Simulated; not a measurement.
KI: band-structure calculation

The run: band-structure calculation of KI (Fm-3m, 2 atoms in the cell). Method and program: DFT, r2SCAN, plane waves, PAW, no spin polarisation.

The structure derives from an entry of the Crystallography Open Database. The geometry comes from this level: r2SCAN. Figures and captions count atoms from 1; the log counts them from 0 in places.

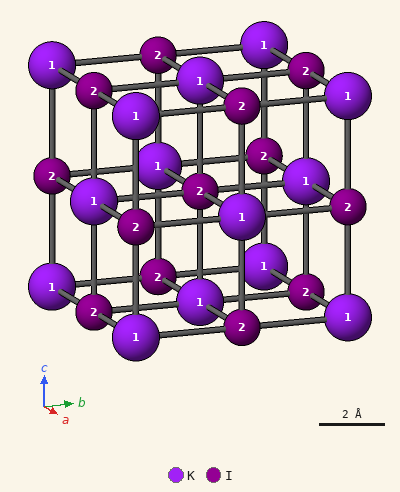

Fig. 1: The structure as given in the input (ball-and-stick view of the cell 4 times as large as that of the calculation, set on its symmetry axes, seen slightly off an axis; atoms are numbered from 1 in the order of the input). Near neighbours in the crystal (not all of them lie inside the picture): K has 6 I at 3.54 Å; I has 6 K at 3.54 Å.

Results in brief

- outcome: converged
- space group (tolerance 0.01 Å): Fm-3m (225)
- electrons treated: 26
- free energy: −9073.9214 eV
- Fermi energy: 1.847 eV
- gap on the k-point mesh: 4.59 eV
- pressure: 0.02 GPa
- largest force (length of the vector): under 0.001 eV/Å
- hardware: 2 threads of an x86-64 CPU, shared host
- wall time: 3.1 s (CPU time 5.7 s)
- peak memory: 0.74 GiB

Remarks

Spin-orbit coupling is left out, which matters for I.

The input
```yaml
crystal:
  lattice:
    - [0.0, 3.5445661589, 3.5445661589]
    - [3.5445661589, 0.0, 3.5445661589]
    - [3.5445661589, 3.5445661589, 0.0]
  atoms:
    - { symbol: K, position: [0.0, 0.0, 0.0] }
    - { symbol: I, position: [0.5, 0.5, 0.5] }
kpoints:
  mp_grid: { grid: [6, 6, 6] }
  band_path:
    path:
      - [0.0, 0.0, 0.0]
      - [0.5, 0.0, 0.5]
      - [0.625, 0.25, 0.625]
      - [0.375, 0.375, 0.75]
      - [0.5, 0.5, 0.5]
      - [0.5, 0.25, 0.75]
    npoints: 1
hamiltonian:
  xc: r2scan
scf:
  occupations: { method: fixed }
  n_extra_bands: 4
output:
  forces: true
  stress: true
  eigenvalues: true
  write_density: true
  write_potential: true
  elf: true
  volumetric_format: npy
```

Command:
```bash
dft run input.yaml --threads 2 --pin off --max-ram 2211MiB --backend cpu --events-out ev --progress --plain --runs-dir out
```

The program's output
```
scf.n_extra_bands = 4 over 13 filled bands (N_el = 26.0): the run solves 17 bands
Engine: dft, x86_64-unknown-linux-gnu
Pseudopotentials: kind: paw
Pseudopotential: K, paw, valence charge 9, recommended cutoff 500 eV (meta_gga), K.paw
Pseudopotential: I, paw, valence charge 17, recommended cutoff 500 eV (meta_gga), I.paw
Functional definition: r2SCAN
  parameter k0 = 0.174
  parameter k1 = 0.065
  parameter a1 = 4.9479
  exchange = r2scan_x(k0 = k0, k1 = k1, a1 = a1)
  correlation = r2scan_c
Crystal: 2 atoms, lattice volume = 89.067 Å³
Basis set: ecut = 500 eV, 2229 PW (Γ), exchange–correlation on 160×160×160 points (64 copies of the dense FFT grid, shifted against one another)
Bands: 17, of which v1, the nominal top of the filled ones, is band 13 counted from 1 (12 counted from 0)
Symmetry: 48 space group operations
Space group: Fm-3m (ITA 225), of the structure as read, at distance tolerance 4.5e-5 Å
k-points: 16 of 216
Non-local potential: K, projectors of the file, l = 0: 3, l = 1: 2, l = 2: 2
Non-local potential: I, projectors of the file, l = 0: 2, l = 1: 2, l = 2: 2, l = 3: 2
PAW form: soft (Blöchl's): semilocal exchange-correlation on the pseudo side does not see the compensation charge
PAW frozen core: K, regenerated for the run's functional (the file was generated under x = pbe(κ = 0.804, μ = 0.2195149727645171), c = pbe(β = 0.06672455060314922))
PAW frozen core: I, regenerated for the run's functional (the file was generated under x = pbe(κ = 0.804, μ = 0.2195149727645171), c = pbe(β = 0.06672455060314922))
PAW one-centre angular grid: K, 302 points (default); XC on 160 Gauss nodes
PAW one-centre angular grid: I, 590 points (default); XC on 160 Gauss nodes
Initial density: superposition of atomic densities (neutral atoms: chi_scale 0, normalization atom), corrected by the library's trained network
Initial wavefunctions: pseudopotential atomic-orbital guess
Functional: x = r2scan, c = r2scan; τ floored in thin density (d = 2e-4 eV/Å³)
SCF iter   1: F=—  HF=-9073.912527 eV  |F-HF|=—  |Δ(HF+E_count)|=         —  Δρ=2.49e-3  dr2=3.49e-3  dr2_τ=6.42e-4  ethr=1.77e-3  ⟨swp⟩=5.1  Hψ=1302  notcnv=0  defer=28
preconditioner: auto → none  [insulator: Δε(μ)=4.608 eV  Ē_g=14.542 eV  n_scr=14 (ndim 8)  ℏωp=14.7 eV  f_vac=0.143  ε∞_Penn≈2.0]
SCF iter   2: F=—  HF=-9073.921276 eV  |F-HF|=—  |Δ(HF+E_count)|=   8.75e-3  Δρ=9.83e-4  dr2=3.94e-4  dr2_τ=4.11e-5  ethr=1.34e-5  ⟨swp⟩=4.0  Hψ=658  notcnv=0  defer=32
SCF iter   3: F=—  HF=-9073.921423 eV  |F-HF|=—  |Δ(HF+E_count)|=   1.48e-4  Δρ=2.30e-4  dr2=2.35e-5  dr2_τ=4.15e-6  ethr=1.51e-6  ⟨swp⟩=2.0  Hψ=514  notcnv=0  defer=30
SCF iter   4: F=—  HF=-9073.921445 eV  |F-HF|=—  |Δ(HF+E_count)|=   2.14e-5  Δρ=9.69e-5  dr2=1.41e-5  dr2_τ=5.41e-7  ethr=9.02e-8  ⟨swp⟩=2.0  Hψ=512  notcnv=0  defer=30
SCF iter   5: F=—  HF=-9073.921439 eV  |F-HF|=—  |Δ(HF+E_count)|=   5.56e-6  Δρ=1.39e-5  dr2=2.77e-7  dr2_τ=9.58e-9  ethr=5.42e-8  ⟨swp⟩=2.0  Hψ=480  notcnv=0  defer=30
SCF iter   6: F=-9073.921439 eV  HF=-9073.921439 eV  |F-HF|=9.16e-9  |Δ(HF+E_count)|=   6.84e-9  Δρ=3.03e-6  dr2=1.06e-8  dr2_τ=4.42e-10  ethr=3.85e-10  ⟨swp⟩=13.1  Hψ=2377  notcnv=0
SCF 1 converged in 6 iterations: F = -9073.921439 eV  dr2 = 1.06e-8
  greatest PAW one-centre occupation: 0.998 electrons in one spin orbital (limit 2), on the I atom at site 1 (counted from 0), in its partial waves of l = 2
NSCF: frozen V_eff on 6 k-points
SCF converged after 6 iterations
Free energy (F): -9073.921439 eV
Harris-Foulkes:  -9073.921439 eV  (|F-HF|=9.16e-9)
Internal energy: -9073.921439 eV  (E = F + TS)
E sigma→0 (E₀):  -9073.921439 eV
Fermi energy:    1.847022 eV
--- Per-component energies (eV) ---
  E_band       = -545.667837
  E_kinetic    = 442.636820
  E_local      = -2840.187591  (includes V_loc(G=0)·N_el)
  E_nonlocal   = -77.387894
  E_hartree    = 1345.222574
  E_xc         = -255.018839
  E_vxc        = -326.327206  (∫ρ·V_xc dr)
  E_paw        = -5627.511716  (= ΣΔE_a)
  E_vpaw       = -454.364291  (= ΣTr[D̂ρ^β])
  E_aug_tail   = -0.000036  (compensation charges beyond the density's cutoff)
  E_vtau       = 19.523008  (kinetic-family band-sum trace: ∫τ·v_τ [+ j·A + Jᵃ·Aᵃ] dr)
  E_ewald      = -2061.551624
  E_core_change = -0.123132  (= ΣΔE_core)
  E_smearing   = -0.000000  (= −TS)
  E_closure    = 0.000000  (closes the sum)
  Σ components = -9073.921439   (vs F -9073.921439, Δ=0.00e0)
--- Forces (eV/Å), atoms counted from 1 ---
  atom   1  K     -0.00000000     0.00000000     0.00000000
  atom   2  I      0.00000000    -0.00000000     0.00000000
  max |Σ_I F_I| component: 5.22e-29 eV/Å
--- Stress (GPa, compression-positive) ---
        0.017502       0.000000      -0.000000
        0.000000       0.017502       0.000000
        0.000000       0.000000       0.017502
  P = ⅓ Tr σ = 0.0175 GPa (0.175 kbar)
--- Band table (eV; the first three rows and the last of 16) ---
  k-point 0: bands = ["-41.7375", "-41.7375", "-41.7338", "-41.7338", "-41.7338", "-27.7537", "-10.4677", "-10.4677", "-10.4677", "-8.9441", "1.8470", "1.8470", "1.8470", "6.4323", "8.9132", "8.9132", "8.9132"]
  k-point 1: bands = ["-41.7375", "-41.7375", "-41.7338", "-41.7338", "-41.7338", "-27.7532", "-10.5086", "-10.4681", "-10.4681", "-8.8698", "1.4474", "1.7593", "1.7593", "7.0402", "8.8023", "9.2159", "9.2159"]
  k-point 2: bands = ["-41.7375", "-41.7375", "-41.7338", "-41.7338", "-41.7338", "-27.7522", "-10.5816", "-10.4690", "-10.4690", "-8.7277", "0.8171", "1.5958", "1.5958", "7.7338", "9.4460", "9.9495", "9.9495"]
  k-point 15: bands = ["-41.7375", "-41.7375", "-41.7338", "-41.7338", "-41.7338", "-27.7511", "-10.5100", "-10.5044", "-10.4915", "-8.7494", "0.9754", "1.2860", "1.3156", "7.9957", "8.9558", "9.7968", "10.9188"]
```

File v_z.tsv
```
# z_ang	v_es[eV]	v_tot[eV]
# format = dft-planar-average/11
# xc	r2scan
# density_cutoff_ev	2000
# datasets	K=:simpson_from_first_knot:soft:shift=0	I=:simpson_from_first_knot:soft:shift=0
# lattice	0.000000000	3.544566159	3.544566159
# lattice	3.544566159	0.000000000	3.544566159
# lattice	3.544566159	3.544566159	0.000000000
# sites	2
# site	19	0.000000000	0.000000000	0.000000000
# site	53	3.544566159	3.544566159	3.544566159
0.000000	1.651111e0	-5.636852e0
0.125319	1.732994e0	-5.590582e0
0.250639	1.975376e0	-5.390076e0
0.375958	2.366972e0	-4.975430e0
0.501277	2.884484e0	-4.376669e0
0.626597	3.486023e0	-3.661250e0
0.751916	4.106882e0	-2.935286e0
0.877235	4.663671e0	-2.296648e0
1.002555	5.069678e0	-1.816032e0
1.127874	5.246443e0	-1.610734e0
1.253193	5.159350e0	-1.747395e0
1.378513	4.865890e0	-2.156914e0
1.503832	4.484124e0	-2.755789e0
1.629151	4.130378e0	-3.436924e0
1.754471	3.886949e0	-4.026342e0
1.879790	3.789109e0	-4.408750e0
2.005109	3.830025e0	-4.579982e0
2.130429	3.969987e0	-4.598348e0
2.255748	4.146839e0	-4.541334e0
2.381067	4.290751e0	-4.470812e0
2.506387	4.345879e0	-4.438156e0
2.631706	4.290751e0	-4.470812e0
2.757025	4.146839e0	-4.541334e0
2.882345	3.969987e0	-4.598348e0
3.007664	3.830025e0	-4.579982e0
3.132983	3.789109e0	-4.408750e0
3.258303	3.886949e0	-4.026342e0
3.383622	4.130378e0	-3.436924e0
3.508941	4.484124e0	-2.755789e0
3.634261	4.865890e0	-2.156914e0
3.759580	5.159350e0	-1.747395e0
3.884899	5.246443e0	-1.610734e0
4.010219	5.069678e0	-1.816032e0
4.135538	4.663671e0	-2.296648e0
4.260858	4.106882e0	-2.935286e0
4.386177	3.486023e0	-3.661250e0
4.511496	2.884484e0	-4.376669e0
4.636816	2.366972e0	-4.975430e0
4.762135	1.975376e0	-5.390076e0
4.887454	1.732994e0	-5.590582e0
```

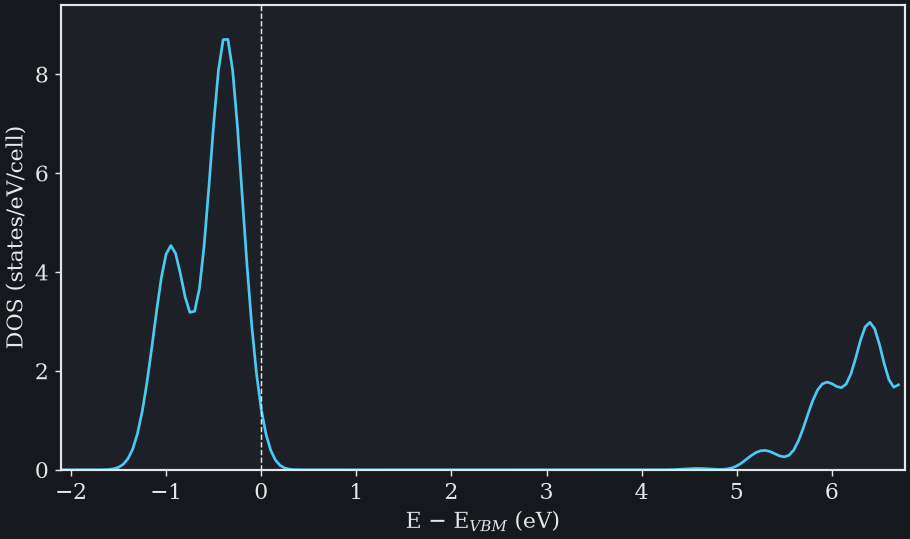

Fig. 2: Density of states (the curve is built from the levels of the k mesh with Gaussians 0.3 eV wide, which also blur the band edges), with energies from the valence-band top. There is a gap of 4.59 eV on the k-point mesh. Small ripples come from the finite k-point mesh.

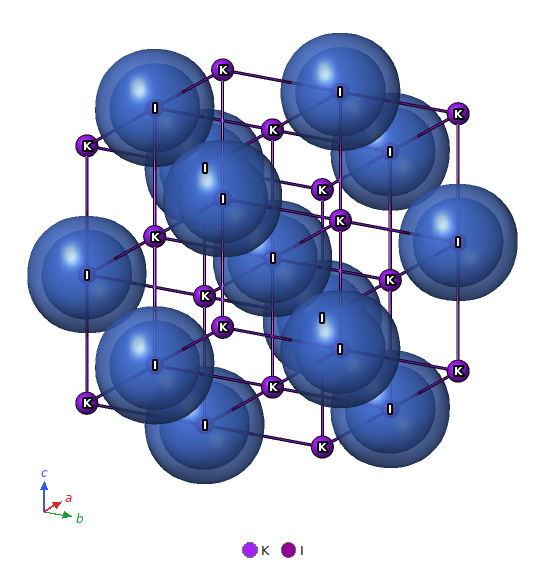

Fig. 3: Isosurface of the electron localisation function at 0.75 (blue), seen at an oblique angle. Core shells and regions of very low density are left out. Sticks mark near contacts. The outline is the cell set on symmetry axes. Along the contacts the grid gives the following. K–I (3.54 Å): the ELF peaks at about 0.80 in the valence shell of I, 1.3 Å from its nucleus, and drops to about 0 between the two atoms, which marks a closed-shell, largely ionic contact. The plotted fields are those of the smooth pseudo-waves, so they aren't physical inside the PAW spheres.

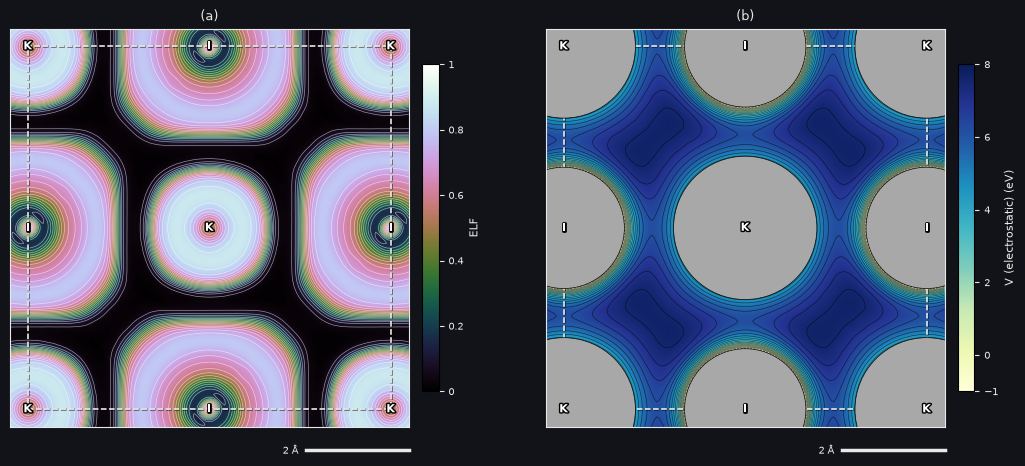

Fig. 4: (a) electron localisation function; (b) electrostatic potential energy of an electron on the (001) plane of the conventional cell. Grey discs, where drawn, cover atomic cores. The section cuts through K and I sites. K–I (3.54 Å): the ELF peaks at about 0.80 in the valence shell of I, 1.3 Å from its nucleus, and drops to about 0 between the two atoms (ionic bonding with no shared pair). The strong features right at K lie inside the PAW spheres (semicore, d or f shells) and say nothing about bonding. Outside the cores the potential energy rises away from the atoms and is highest about 2.1 Å from the nearest atoms; outside the discs it spans about 8 eV, and its zero is arbitrary.
